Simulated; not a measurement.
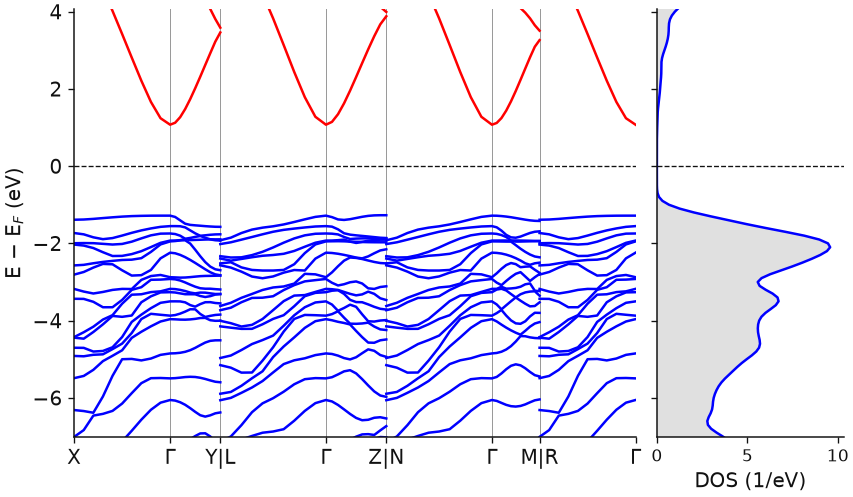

Band structure and density of states. Energies are counted from the Fermi level. The DOS curve is built from the levels of the k mesh with Gaussians 0.55 eV wide, which also blur the band edges; ripples of that width can come from the mesh.

### Which of these calculations gave it?
A. hcp Ta, space group P6_3/mmc (No. 194), 2 atoms in the cell (a = 2.900 Å, c = 5.166 Å (hexagonal axes)); PBEsol
B. Ga2O3, space group C2/m, 10 atoms in the primitive cell (a = 6.29 Å, b = 6.29 Å, c = 5.80 Å, α = 103.41°, β = 103.41°, γ = 27.93°); PBEsol
C. CaPd2Ge2, space group I4/mmm, 5 atoms in the primitive cell (a = 4.309 Å, c = 10.112 Å (tetragonal axes)); PBEsol+SOC
D. Ti3Nb, space group I4/mmm, 4 atoms in the primitive cell (a = 3.955 Å, c = 8.893 Å (tetragonal axes)); PBEsol

B. The bands leave a gap. The gap along this path is 2.34 eV, from the valence-band top at Z to the conduction-band bottom at Γ; the smallest direct gap, at Γ, is only slightly larger at 2.35 eV. At Γ the top valence band lies only 0.01 eV lower. The top valence level at Z is a single band, not degenerate (spin aside). Within the window shown, the tallest peak of the filled states lies 0.8 eV under the valence-band top, at about 9.6 states per eV and cell.

Method: PBEsol, built-in PAW, no spin polarisation, no spin-orbit coupling, 9×9×5 k mesh, 420 eV cutoff, Fermi-Dirac smearing of 0.05 eV.

The PAW data sets were made with another functional. LDA, GGA and most meta-GGA functionals understate gaps. In reduced coordinates of the cell that was run, X is (0, 0.5, 0), Y is (0, 0, −0.5), L is (0, 0.5, −0.5), Z is (−0.5, −0.5, 0.5), N is (−0.5, 0, 0.5), M is (−0.5, −0.5, 0) and R is (−0.5, 0, 0).

Wall times: PBEsol band structure (3 runs, 2 to 10 atoms), 4.6 to 26 s each on 2 to 4 threads; PBEsol band structure with spin-orbit coupling (5 atoms), 3.8 min on 2 threads. They ran on various Arm Neoverse and Intel Xeon processors. Launch command of the longest: `dft run input.yaml --threads 2 --pin off --max-ram 5632MiB --backend cpu --events-out ev --progress --plain --runs-dir out`. This isn't a like-for-like benchmark. The hosts were shared, and the program was a development build.
